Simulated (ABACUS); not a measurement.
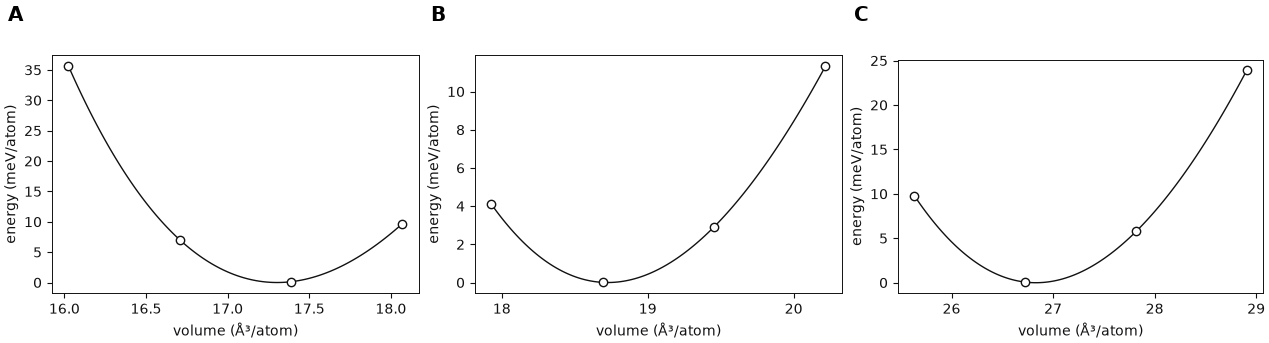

Each panel shows the energy against volume for one of these solids: Ag, Fm-3m (No. 225); KF, Fm-3m (No. 225); SnSe, Fm-3m (No. 225).

Method: DFT in plane waves or numerical atomic orbitals with pseudopotentials, no spin polarisation; energies at scaled volumes of the given cell, shape and fractions fixed, counted from the fit's minimum, third-order Birch-Murnaghan fit (ABACUS 3.10.1). Level: r2SCAN.

Which panel belongs to which solid?

A is Ag (energy from 0.13 meV/atom to 35.62 meV/atom, V0 17.3 Å³/atom, B0 101 GPa); B is KF (energy from 0.01 meV/atom to 11.33 meV/atom, V0 18.73 Å³/atom, B0 35.5 GPa); C is SnSe (energy from 0.07 meV/atom to 23.89 meV/atom, V0 26.83 Å³/atom, B0 54.3 GPa).

For Ag, limits of the calculation: coarse k mesh; home made orbitals.

Run times: 13 of the runs behind this (r2SCAN equation of state) needed 11 to 95 s of wall time each (median 14 s), on 4 MPI ranks of Intel Xeon Platinum 8488C (Sapphire Rapids). The hosts were shared with other jobs, which can slow a run.
